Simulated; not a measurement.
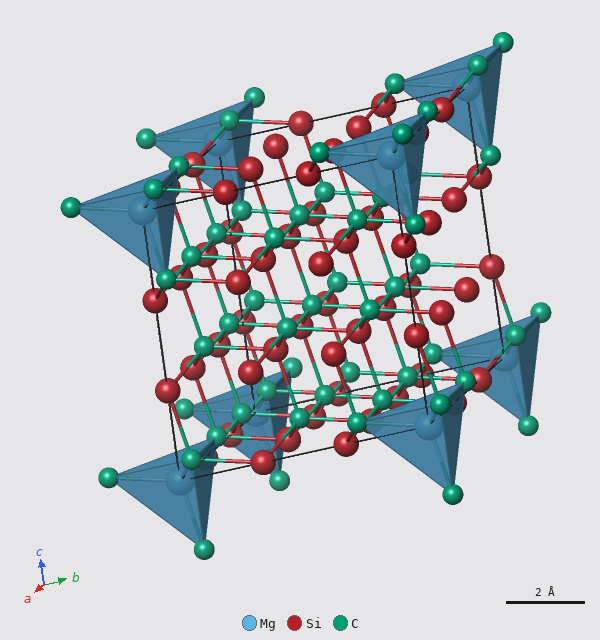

Polyhedral representation of a periodic structure, projected slightly off an axis. The edges of the simulation cell are marked. Some neighbours outside the box are added.

The composition is MgSi$_{26}$C$_{27}$.

Which atoms are bonded to Si?

Each Si has four C in a tetrahedral arrangement at about 1.9 Å.

What are the neighbours of Mg?

Four C in a tetrahedral arrangement at about 1.9 Å.

How far does the bonding extend?

The bonds build a three-dimensional framework.

Name the polyhedra and say how they connect.

The polyhedra are MgC4 tetrahedra; they share no atoms with one another.

Origin of the cell: a structure as deposited in the Crystallography Open Database, repeated into a supercell with a point defect put in. Earlier steps of the study may have refined or changed the cell and positions. A calculation with the program used it as input.

At this level of theory the cell isn't at rest (force components up to 2.6 eV/Å), so its distances can differ from those at equilibrium, the more so the softer the solid.

Run time: the run behind this (54 atoms in its input) took 68 s (wall time) on one thread of Arm Neoverse V2, with a peak memory of 1 GiB. The command was `dft run input.yaml --threads 1 --pin off --max-ram 3072MiB --backend cpu --events-out ev --progress --plain --runs-dir out`. The host was shared, so the time is rough. The program was a development build.
